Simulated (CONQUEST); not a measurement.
**Energy of BPO$_{4}$ along an even scaling of the cell**

System: BPO$_{4}$ (12 atoms in the cell).
Method: Kohn-Sham DFT of a periodic cell, PBEsol, PseudoDojo NC PBEsol, no spin polarisation (CONQUEST 1.3).

The 7 runs differ only in the geometry, by an even scaling of the cell at fixed fractional positions. The structure derives from an entry of the Crystallography Open Database.

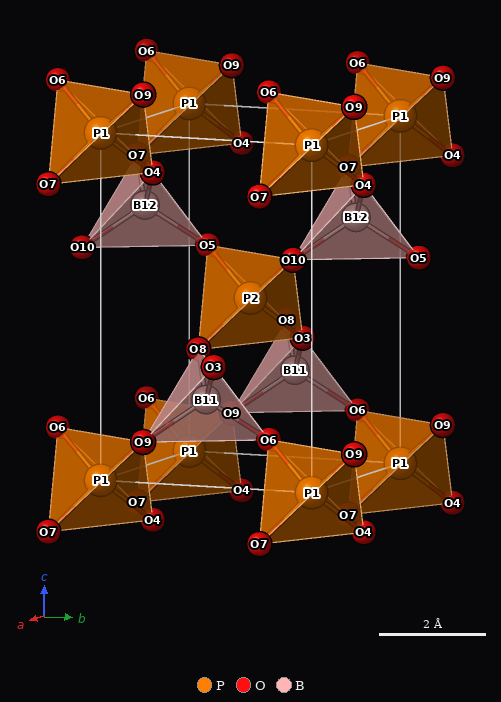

Figure 1. The structure of run 4 (polyhedral view of the cell of the calculation, seen slightly off an axis; polyhedra are completed across the faces of the cell; atoms are numbered from 1 in the order of the input).

**Input of run 4**
```
IO.Title BPO4
IO.Coordinates coords.dat
IO.FractionalAtomicCoords T
IO.Iprint 2
IO.Iprint_init 1
General.NumberOfSpecies 3
General.PseudopotentialType hamann
AtomMove.TypeOfRun static
AtomMove.FullStress T
Grid.PointsAlongX 48
Grid.PointsAlongY 48
Grid.PointsAlongZ 72
DM.SolutionMethod diagon
Diag.MPMesh T
Diag.GammaCentred T
Diag.MPMeshX 6
Diag.MPMeshY 6
Diag.MPMeshZ 4
Diag.kT 0.00183747
minE.SCTolerance 1e-6
SC.MaxIters 100
IO.AtomChargeOutput T
%block ChemicalSpeciesLabel
1 30.970 P
2 16.000 O
3 10.810 B
%endblock
```

Command:
```bash
OMP_NUM_THREADS=1 Conquest
```

Lattice vectors (Å) and fractional positions of run 4:
```
   4.332000    0.000000    0.000000
   0.000000    4.332000    0.000000
   0.000000    0.000000    6.640000
P   0.000000  0.000000  0.000000
P   0.500000  0.500000  0.500000
O   0.240000  0.638000  0.369000
O   0.740000  0.138000  0.869000
O   0.362000  0.240000  0.631000
O   0.862000  0.740000  0.131000
O   0.260000  0.862000  0.869000
O   0.760000  0.362000  0.369000
O   0.138000  0.260000  0.131000
O   0.638000  0.760000  0.631000
B   0.000000  0.500000  0.250000
B   0.500000  0.000000  0.750000
```

Run 2 has the same physical settings and fractional positions; its lattice vectors (Å) are:
```
   4.273452    0.000000    0.000000
   0.000000    4.273452    0.000000
   0.000000    0.000000    6.550259
```

**Results, with one run withheld**

```tsv
run	volume per atom (Å³)	free energy per atom, from the lowest run given (meV)	pressure (GPa)	gap on the mesh (eV)
1	9.761	58.83	22.17	8.41
2	9.969	?	?	?
3	10.176	16.28	10.91	7.97
4	10.384	5.22	6.26	7.74
5	10.592	0.00	1.91	7.51
6	10.799	0.12	−2.04	7.29
7	11.007	5.16	−5.65	7.06
```

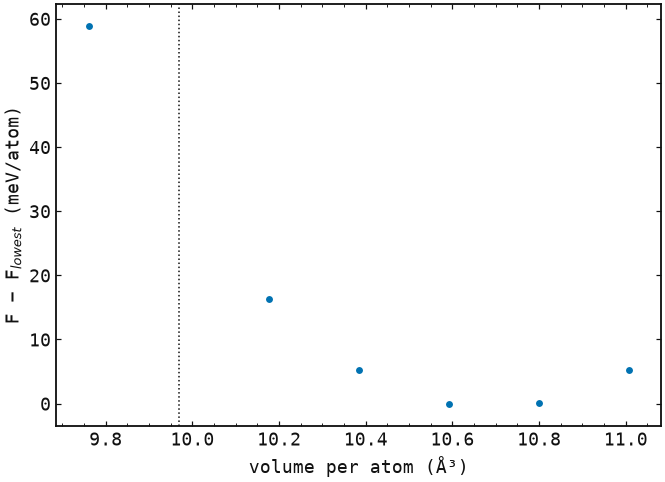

Figure 2. Free energy per atom of the runs given; the dotted line marks run 2.

Fit the runs given and predict run 2.

A cubic polynomial in V^(−2/3) (the Birch–Murnaghan form), fitted to the 6 runs given, misses them by at most 0.04 meV per atom. With x = V^(−2/3) − 0.20935 Å⁻², it reads F = 3.2355 + 2333.7 x + 3.5905e+05 x² + 1.5171e+05 x³ (meV per atom). At run 2 it gives 33.90 meV per atom, and the run itself gives 33.92. The slope of the fit gives a pressure −dF/dV of 16.31 GPa there, and the run prints 16.33 GPa. The fit has its minimum at 10.688 Å³ per atom, where V d²F/dV² gives 202 GPa. Cell shape and fractional positions are held, so this is the stiffness under even scaling; the relaxed bulk modulus wasn't computed. The gap on the mesh goes, without turning, from 8.41 eV in run 1 to 7.06 eV in run 7; run 2 has 8.19 eV. These are gaps of this functional on this mesh, which can miss the band edges; they aren't the measured gap.

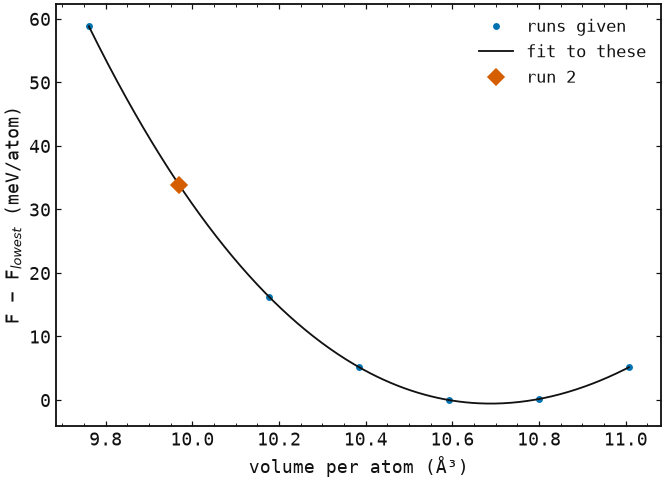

Figure 3. The fit and the withheld run.

**Some lines of the output (run 2)**
```
[...]
      Using Fermi-Dirac smearing
          DFT Total Energy                 :      -151.460023550023607 Ha
          DFT Total Energy                 :      -151.809500301084370 Ha
          DFT Total Energy                 :      -151.833063322136326 Ha
          DFT Total Energy                 :      -151.833069187654900 Ha
          DFT Total Energy                 :      -151.833140126043133 Ha
          DFT Total Energy                 :      -151.833140797933595 Ha
          DFT Total Energy                 :      -151.833140854956127 Ha
      |* DFT total energy        =      -151.833140854956127 Ha
    force: Average pressure:     16.33047138 GPa
```

Notes: With a small basis of atomic orbitals these values can differ much from converged plane-wave results.

Run times: 7 timed runs behind this (PBEsol equation of state) needed 3.1 to 3.4 min of wall time each (median 3.2 min), on one thread of Intel Xeon Platinum 8259CL (Skylake/Cascade Lake). The hosts were shared with other jobs.
